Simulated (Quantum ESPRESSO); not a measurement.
## TiC: band-structure run (part 1 of 2)

TiC (Fm-3m, 2 atoms in the cell), computed with Kohn-Sham DFT of a periodic cell, LDA, GBRV 1.5 LDA, no spin polarisation (Quantum ESPRESSO 7.5).

The structure derives from a Materials Project entry.

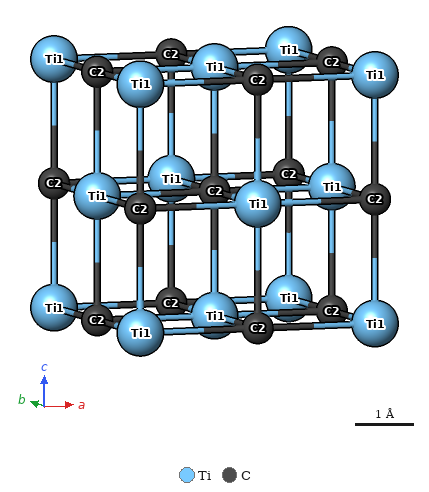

*The input geometry (ball-and-stick view of the cell 4 times as large as that of the calculation, set on its symmetry axes, seen slightly off an axis; atoms are numbered from 1 in the order of the input).*

Near neighbours in the crystal (not all of them lie inside the picture): Ti has 6 C at 2.17 Å; C has 6 Ti at 2.17 Å.

## Summary

| quantity | value |
| --- | --- |
| outcome | converged |
| space group (tolerance 0.01 Å) | Fm-3m (225) |
| electrons treated | 16 |
| free energy | −1781.0388 eV |
| Fermi energy of the self-consistent step | 14.457 eV |
| gap on the k-point mesh | none (metallic) |
| pressure | −12.35 GPa |
| largest force (length of the vector) | under 0.001 eV/Å |
| hardware | 2 threads of Arm Neoverse V2, 112 GiB of memory available, shared host |
| wall time | 8.4 s (CPU time 16 s) |
| peak memory | 0.18 GiB |

Notes on the run: negative rho. The cell is under a tension of 12.4 GPa at this level, so it is not at its equilibrium volume.

## Input
```
&CONTROL
  calculation = 'scf'
  prefix = 'pwscf'
  outdir = './tmp'
  pseudo_dir = './pseudo'
  tprnfor = .true.
  tstress = .true.
  disk_io = 'low'
/
&SYSTEM
  ibrav = 0
  nat = 2
  ntyp = 2
  ecutwfc = 45
  ecutrho = 360
  nbnd = 14
  occupations = 'smearing'
  smearing = 'fd'
  degauss = 0.00367493
/
&ELECTRONS
  conv_thr = 4d-10
  electron_maxstep = 120
  mixing_beta = 0.5
/
ATOMIC_SPECIES
Ti    47.8670 ti_lda_v1.4.uspp.F.UPF
C     12.0110 c_lda_v1.2.uspp.F.UPF
CELL_PARAMETERS angstrom
   0.0000000000    2.1657188437    2.1657188437
   2.1657188437    0.0000000000    2.1657188437
   2.1657188437    2.1657188437    0.0000000000
ATOMIC_POSITIONS crystal
Ti     0.0000000000    0.0000000000    0.0000000000
C      0.5000000000    0.5000000000    0.5000000000
K_POINTS automatic
11 11 11 0 0 0
```

## File bands.in
```
&CONTROL
  calculation = 'bands'
  prefix = 'pwscf'
  outdir = './tmp'
  pseudo_dir = './pseudo'
  disk_io = 'low'
  verbosity = 'high'
/
&SYSTEM
  ibrav = 0
  nat = 2
  ntyp = 2
  ecutwfc = 45
  ecutrho = 360
  nbnd = 14
  occupations = 'smearing'
  smearing = 'fd'
  degauss = 0.00367493
/
&ELECTRONS
  conv_thr = 1d-08
  electron_maxstep = 120
  mixing_beta = 0.5
  diago_full_acc = .true.
  startingwfc = 'random'
/
ATOMIC_SPECIES
Ti    47.8670 ti_lda_v1.4.uspp.F.UPF
C     12.0110 c_lda_v1.2.uspp.F.UPF
CELL_PARAMETERS angstrom
   0.0000000000    2.1657188437    2.1657188437
   2.1657188437    0.0000000000    2.1657188437
   2.1657188437    2.1657188437    0.0000000000
ATOMIC_POSITIONS crystal
Ti     0.0000000000    0.0000000000    0.0000000000
C      0.5000000000    0.5000000000    0.5000000000
K_POINTS crystal
60
 0.0000000000  0.0000000000  0.0000000000 1
 0.0625000000  0.0000000000  0.0625000000 1
 0.1250000000  0.0000000000  0.1250000000 1
 0.1875000000  0.0000000000  0.1875000000 1
 0.2500000000  0.0000000000  0.2500000000 1
 0.3125000000  0.0000000000  0.3125000000 1
 0.3750000000  0.0000000000  0.3750000000 1
 0.4375000000  0.0000000000  0.4375000000 1
 0.5000000000  0.0000000000  0.5000000000 1
 0.5000000000  0.0625000000  0.5625000000 1
 0.5000000000  0.1250000000  0.6250000000 1
 0.5000000000  0.1875000000  0.6875000000 1
 0.5000000000  0.2500000000  0.7500000000 1
 0.4375000000  0.3125000000  0.7500000000 1
 0.3750000000  0.3750000000  0.7500000000 1
 0.3375000000  0.3375000000  0.6750000000 1
 0.3000000000  0.3000000000  0.6000000000 1
 0.2625000000  0.2625000000  0.5250000000 1
 0.2250000000  0.2250000000  0.4500000000 1
 0.1875000000  0.1875000000  0.3750000000 1
 0.1500000000  0.1500000000  0.3000000000 1
 0.1125000000  0.1125000000  0.2250000000 1
 0.0750000000  0.0750000000  0.1500000000 1
 0.0375000000  0.0375000000  0.0750000000 1
 0.0000000000  0.0000000000  0.0000000000 1
 0.0625000000  0.0625000000  0.0625000000 1
 0.1250000000  0.1250000000  0.1250000000 1
 0.1875000000  0.1875000000  0.1875000000 1
 0.2500000000  0.2500000000  0.2500000000 1
 0.3125000000  0.3125000000  0.3125000000 1
 0.3750000000  0.3750000000  0.3750000000 1
 0.4375000000  0.4375000000  0.4375000000 1
 0.5000000000  0.5000000000  0.5000000000 1
 0.5250000000  0.4500000000  0.5250000000 1
 0.5500000000  0.4000000000  0.5500000000 1
 0.5750000000  0.3500000000  0.5750000000 1
 0.6000000000  0.3000000000  0.6000000000 1
 0.6250000000  0.2500000000  0.6250000000 1
 0.5833333333  0.2500000000  0.6666666667 1
 0.5416666667  0.2500000000  0.7083333333 1
 0.5000000000  0.2500000000  0.7500000000 1
 0.5000000000  0.2857142857  0.7142857143 1
 0.5000000000  0.3214285714  0.6785714286 1
 0.5000000000  0.3571428571  0.6428571429 1
 0.5000000000  0.3928571429  0.6071428571 1
 0.5000000000  0.4285714286  0.5714285714 1
 0.5000000000  0.4642857143  0.5357142857 1
 0.5000000000  0.5000000000  0.5000000000 1
 0.4821428571  0.4821428571  0.5357142857 1
 0.4642857143  0.4642857143  0.5714285714 1
 0.4464285714  0.4464285714  0.6071428571 1
 0.4285714286  0.4285714286  0.6428571429 1
 0.4107142857  0.4107142857  0.6785714286 1
 0.3928571429  0.3928571429  0.7142857143 1
 0.3750000000  0.3750000000  0.7500000000 1
 0.6250000000  0.2500000000  0.6250000000 1
 0.5937500000  0.1875000000  0.5937500000 1
 0.5625000000  0.1250000000  0.5625000000 1
 0.5312500000  0.0625000000  0.5312500000 1
 0.5000000000  0.0000000000  0.5000000000 1
```

Launched with:
```bash
OMP_NUM_THREADS=1 mpirun -n 2 pw.x -nk 2 -in pw.in > pw.out
OMP_NUM_THREADS=1 mpirun -n 2 pw.x -nk 2 -in bands.in > bands.out
```

## The program's output
```
This program is part of the open-source Quantum ESPRESSO suite
     for quantum simulation of materials; please cite
         "P. Giannozzi et al., J. Phys.:Condens. Matter 21 395502 (2009);
         "P. Giannozzi et al., J. Phys.:Condens. Matter 29 465901 (2017);
         "P. Giannozzi et al., J. Chem. Phys. 152 154105 (2020);
          URL
     in publications or presentations arising from this work. More details at

     Message from routine setup:
     using ibrav=0 with symmetry is DISCOURAGED, use correct ibrav instead

     K-points division:     npool     =       2
     Subspace diagonalization in iterative solution of the eigenvalue problem:
     a serial algorithm will be used

     G-vector sticks info
     --------------------
     sticks:   dense  smooth     PW     G-vecs:    dense   smooth      PW
     Sum         835     421    139                15665     5601    1067

     Using Slab Decomposition

     bravais-lattice index     =            0
     lattice parameter (alat)  =       5.7878  a.u.
     unit-cell volume          =     137.0985 (a.u.)^3
     number of atoms/cell      =            2
     number of atomic types    =            2
     number of electrons       =        16.00
     number of Kohn-Sham states=           14
     kinetic-energy cutoff     =      45.0000  Ry
     charge density cutoff     =     360.0000  Ry
     scf convergence threshold =      4.0E-10
     mixing beta               =       0.5000
     number of iterations used =            8  plain     mixing
     Exchange-correlation= SLA  PZ   NOGX NOGC
                           (   1   1   0   0   0   0   0)

     celldm(1)=   5.787832  celldm(2)=   0.000000  celldm(3)=   0.000000
     celldm(4)=   0.000000  celldm(5)=   0.000000  celldm(6)=   0.000000

     crystal axes: (cart. coord. in units of alat)
               a(1) = (   0.000000   0.707107   0.707107 )
               a(2) = (   0.707107   0.000000   0.707107 )
               a(3) = (   0.707107   0.707107   0.000000 )

     reciprocal axes: (cart. coord. in units 2 pi/alat)
               b(1) = ( -0.707107  0.707107  0.707107 )
               b(2) = (  0.707107 -0.707107  0.707107 )
               b(3) = (  0.707107  0.707107 -0.707107 )

     PseudoPot. # 1 for Ti read from file:
     ti_lda_v1.4.uspp.F.UPF
     Pseudo is Ultrasoft + core correction, Zval = 12.0
     Generated by new atomic code, or converted to UPF format
     Using radial grid of  851 points,  6 beta functions with:
                l(1) =   0
                l(2) =   0
                l(3) =   1
                l(4) =   1
                l(5) =   2
                l(6) =   2
     Q(r) pseudized with  6 coefficients,  rinner =    1.000   1.000   1.000
                                                       1.000   1.000

     PseudoPot. # 2 for C  read from file:
     c_lda_v1.2.uspp.F.UPF
     Pseudo is Ultrasoft + core correction, Zval =  4.0
     Generated by new atomic code, or converted to UPF format
     Using radial grid of  721 points,  4 beta functions with:
                l(1) =   0
                l(2) =   0
                l(3) =   1
                l(4) =   1
     Q(r) pseudized with  8 coefficients,  rinner =    1.100   1.100   1.100

     atomic species   valence    mass     pseudopotential
     Ti               12.00    47.86700     Ti( 1.00)
     C                 4.00    12.01100     C ( 1.00)

     48 Sym. Ops., with inversion, found

   Cartesian axes

     site n.     atom                  positions (alat units)
         1        Ti     tau(   1) = (   0.0000000   0.0000000   0.0000000  )
         2        C      tau(   2) = (   0.7071068   0.7071068   0.7071068  )

     number of k points=    56  Fermi-Dirac smearing, width (Ry)=  0.0037
                       cart. coord. in units 2pi/alat
        k(    1) = (   0.0000000   0.0000000   0.0000000), wk =   0.0015026
        k(    2) = (   0.0642824   0.0642824  -0.0642824), wk =   0.0120210
        k(    3) = (   0.1285649   0.1285649  -0.1285649), wk =   0.0120210
        k(    4) = (   0.1928473   0.1928473  -0.1928473), wk =   0.0120210
        k(    5) = (   0.2571297   0.2571297  -0.2571297), wk =   0.0120210
        k(    6) = (   0.3214122   0.3214122  -0.3214122), wk =   0.0120210
        k(    7) = (   0.1285649   0.0000000  -0.0000000), wk =   0.0090158
        k(    8) = (   0.1928473   0.0642824  -0.0642824), wk =   0.0360631
        k(    9) = (   0.2571297   0.1285649  -0.1285649), wk =   0.0360631
        k(   10) = (   0.3214122   0.1928473  -0.1928473), wk =   0.0360631
        k(   11) = (   0.3856946   0.2571297  -0.2571297), wk =   0.0360631
        k(   12) = (  -0.2571297  -0.3856946   0.3856946), wk =   0.0360631
        k(   13) = (  -0.1928473  -0.3214122   0.3214122), wk =   0.0360631
        k(   14) = (  -0.1285649  -0.2571297   0.2571297), wk =   0.0360631
        k(   15) = (  -0.0642824  -0.1928473   0.1928473), wk =   0.0360631
        k(   16) = (  -0.0000000  -0.1285649   0.1285649), wk =   0.0180316
        k(   17) = (   0.2571297   0.0000000  -0.0000000), wk =   0.0090158
        k(   18) = (   0.3214122   0.0642824  -0.0642824), wk =   0.0360631
        k(   19) = (   0.3856946   0.1285649  -0.1285649), wk =   0.0360631
        k(   20) = (   0.4499770   0.1928473  -0.1928473), wk =   0.0360631
        k(   21) = (  -0.1928473  -0.4499770   0.4499770), wk =   0.0360631
        k(   22) = (  -0.1285649  -0.3856946   0.3856946), wk =   0.0360631
        k(   23) = (  -0.0642824  -0.3214122   0.3214122), wk =   0.0360631
        k(   24) = (   0.0000000  -0.2571297   0.2571297), wk =   0.0180316
        k(   25) = (   0.3856946   0.0000000  -0.0000000), wk =   0.0090158
        k(   26) = (   0.4499770   0.0642824  -0.0642824), wk =   0.0360631
        k(   27) = (   0.5142595   0.1285649  -0.1285649), wk =   0.0360631
        k(   28) = (  -0.1285649  -0.5142595   0.5142595), wk =   0.0360631
        k(   29) = (  -0.0642824  -0.4499770   0.4499770), wk =   0.0360631
        k(   30) = (  -0.0000000  -0.3856946   0.3856946), wk =   0.0180316
        k(   31) = (   0.5142595   0.0000000  -0.0000000), wk =   0.0090158
        k(   32) = (   0.5785419   0.0642824  -0.0642824), wk =   0.0360631
        k(   33) = (  -0.0642824  -0.5785419   0.5785419), wk =   0.0360631
        k(   34) = (  -0.0000000  -0.5142595   0.5142595), wk =   0.0180316
        k(   35) = (   0.6428243  -0.0000000   0.0000000), wk =   0.0090158
        k(   36) = (  -0.0000000  -0.6428243   0.6428243), wk =   0.0180316
        k(   37) = (   0.2571297   0.1285649   0.0000000), wk =   0.0360631
        k(   38) = (   0.3214122   0.1928473  -0.0642824), wk =   0.0721262
        k(   39) = (   0.3856946   0.2571297  -0.1285649), wk =   0.0721262
        k(   40) = (  -0.2571297  -0.3856946   0.5142595), wk =   0.0721262
        k(   41) = (   0.3856946   0.1285649  -0.0000000), wk =   0.0360631
        k(   42) = (   0.4499770   0.1928473  -0.0642824), wk =   0.0721262
        k(   43) = (  -0.1928473  -0.4499770   0.5785419), wk =   0.0721262
        k(   44) = (  -0.1285649  -0.3856946   0.5142595), wk =   0.0721262
        k(   45) = (  -0.0642824  -0.3214122   0.4499770), wk =   0.0721262
        k(   46) = (   0.0000000  -0.2571297   0.3856946), wk =   0.0360631
        k(   47) = (   0.5142595   0.1285649   0.0000000), wk =   0.0360631
        k(   48) = (  -0.1285649  -0.5142595   0.6428243), wk =   0.0721262
        k(   49) = (  -0.0642824  -0.4499770   0.5785419), wk =   0.0721262
        k(   50) = (   0.0000000  -0.3856946   0.5142595), wk =   0.0360631
        k(   51) = (  -0.0642824  -0.5785419   0.7071068), wk =   0.0360631
        k(   52) = (  -0.0000000  -0.5142595   0.6428243), wk =   0.0360631
        k(   53) = (  -0.1928473  -0.4499770   0.7071068), wk =   0.0360631
        k(   54) = (  -0.1285649  -0.3856946   0.6428243), wk =   0.0721262
        k(   55) = (  -0.0642824  -0.4499770   0.7071068), wk =   0.0360631
        k(   56) = (   0.0000000  -0.3856946   0.6428243), wk =   0.0360631

     Dense  grid:    15665 G-vectors     FFT dimensions: (  36,  36,  36)

     Smooth grid:     5601 G-vectors     FFT dimensions: (  25,  25,  25)

     Check: negative core charge=   -0.000014

     Initial potential from superposition of free atoms

     starting charge      14.9999, renormalised to      16.0000

     negative rho (up, down):  5.557E-04 0.000E+00
     Starting wfcs are   14 randomized atomic wfcs

     Self-consistent Calculation

     iteration #  1     ecut=    45.00 Ry     beta= 0.50
     Davidson diagonalization with overlap
     ethr =  1.00E-02,  avg # of iterations =  3.7

     negative rho (up, down):  6.270E-04 0.000E+00

     total energy              =    -130.45745664 Ry
     estimated scf accuracy    <       1.06706693 Ry

     iteration #  2     ecut=    45.00 Ry     beta= 0.50
     Davidson diagonalization with overlap
     ethr =  6.67E-03,  avg # of iterations =  2.1

     negative rho (up, down):  4.877E-04 0.000E+00

     total energy              =    -130.63788740 Ry
     estimated scf accuracy    <       1.53826022 Ry

     iteration #  3     ecut=    45.00 Ry     beta= 0.50
     Davidson diagonalization with overlap
     ethr =  6.67E-03,  avg # of iterations =  1.2

     negative rho (up, down):  4.812E-04 0.000E+00

     total energy              =    -130.90350742 Ry
     estimated scf accuracy    <       0.02487192 Ry

     iteration #  4     ecut=    45.00 Ry     beta= 0.50
     Davidson diagonalization with overlap
     ethr =  1.55E-04,  avg # of iterations =  2.1

     negative rho (up, down):  4.588E-04 0.000E+00

     total energy              =    -130.90264118 Ry
     estimated scf accuracy    <       0.00640406 Ry

     iteration #  5     ecut=    45.00 Ry     beta= 0.50
     Davidson diagonalization with overlap
     ethr =  4.00E-05,  avg # of iterations =  2.3

     negative rho (up, down):  4.490E-04 0.000E+00

     total energy              =    -130.90397193 Ry
     estimated scf accuracy    <       0.00016192 Ry

     iteration #  6     ecut=    45.00 Ry     beta= 0.50
     Davidson diagonalization with overlap
     ethr =  1.01E-06,  avg # of iterations =  2.7

     negative rho (up, down):  4.470E-04 0.000E+00

     total energy              =    -130.90389855 Ry
     estimated scf accuracy    <       0.00018205 Ry

     iteration #  7     ecut=    45.00 Ry     beta= 0.50
     Davidson diagonalization with overlap
     ethr =  1.01E-06,  avg # of iterations =  2.0

     negative rho (up, down):  4.467E-04 0.000E+00

     total energy              =    -130.90393409 Ry
     estimated scf accuracy    <       0.00000185 Ry

     iteration #  8     ecut=    45.00 Ry     beta= 0.50
     Davidson diagonalization with overlap
     ethr =  1.16E-08,  avg # of iterations =  1.8

     negative rho (up, down):  4.466E-04 0.000E+00

     total energy              =    -130.90393420 Ry
     estimated scf accuracy    <       0.00000029 Ry
```
